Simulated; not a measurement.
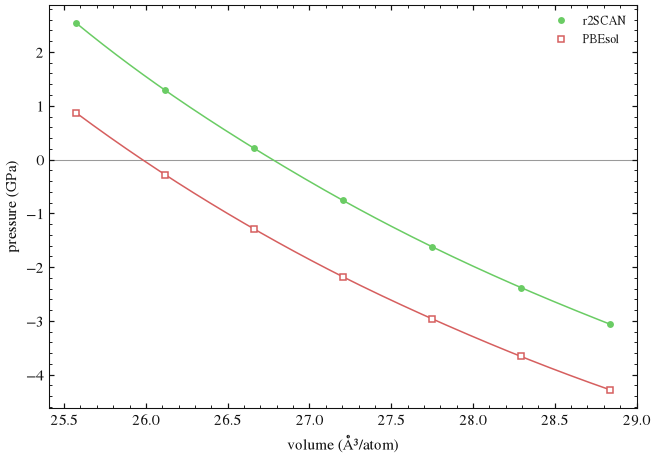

The figure shows the pressure against volume, with one curve for each functional, for Sn (space group Im-3m).

Calculation: plane-wave DFT, no spin polarisation; energies at scaled volumes of the given cell, shape and fractions fixed, counted from the fit's minimum, third-order Birch-Murnaghan fit. All runs: no spin polarisation.

k mesh 10×10×10; occupations Fermi–Dirac; smearing width 0.05 eV; potentials built-in PAW.

Settings that differ: r2SCAN: density cutoff 2000 eV, wave cutoff 500 eV; PBEsol: density cutoff 1680 eV, wave cutoff 420 eV.

Tabulate the plotted points.

r2SCAN:
```
volume (Å³/atom)  pressure (GPa)
           25.57            2.54
           26.12            1.29
           26.66            0.21
           27.20           -0.76
           27.75           -1.62
           28.29           -2.38
           28.84           -3.06
```

PBEsol:
```
volume (Å³/atom)  pressure (GPa)
           25.57            0.87
           26.12           -0.28
           26.66           -1.29
           27.20           -2.18
           27.75           -2.96
           28.29           -3.66
           28.84           -4.28
```

Wall time of the runs: r2SCAN single point (7 runs), 1 to 1.3 s each on 2 threads; PBEsol single point (7 runs), 1.6 to 2.2 s each on one thread; r2SCAN equation of state, 8.1 s on 2 threads; PBEsol equation of state, 13 s on one thread. They ran on Arm Neoverse V2 or Intel Xeon at 2.3 GHz. Each time covers all that its run computed. The hosts were shared, and the program was a development build.
